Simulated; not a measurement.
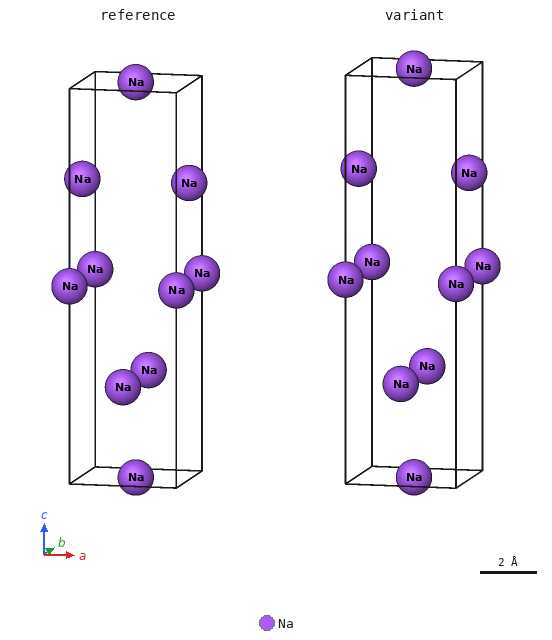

Left: a symmetric starting cell of Na (made from another compound by putting Na in place of K). Right: the same structure after one change, at the same scale. Style: ball-and-stick. Shown: the conventional cell (2 times the calculation's cell), slightly off an axis. Lengths and directions refer to the drawn axes.

Level of theory: DFT PBEsol, scalar-relativistic, plane waves, PAW. Set-up: plane-wave cutoff 420 eV; k-point mesh 14 × 14 × 14; occupations gaussian; smearing width 0.1 eV; no spin polarisation.

Question: Which change leads from the left to the right?

Answer: All lengths are scaled by +3.4 % (volume +10.4 %), the atoms keeping their fractional coordinates. No relaxation follows. The starting cell wasn't computed here and needn't be at equilibrium, so the pressure needn't be due to the change alone.

Question: And its effect?

Answer: The pressure is −1.4 GPa (not all of it need come from the change, since the unchanged cell can be under pressure at this level too). All forces vanish by symmetry. The space group stays I4_1/amd (No. 141).

Time and hardware: the PBEsol single point behind this (2 atoms in its input) took 14 s on one thread (processor not recorded). The command was `dft run input.yaml --threads 1 --pin off --max-ram 1331MiB --backend cpu --events-out ev --progress --plain --runs-dir out`. The program was a development build.
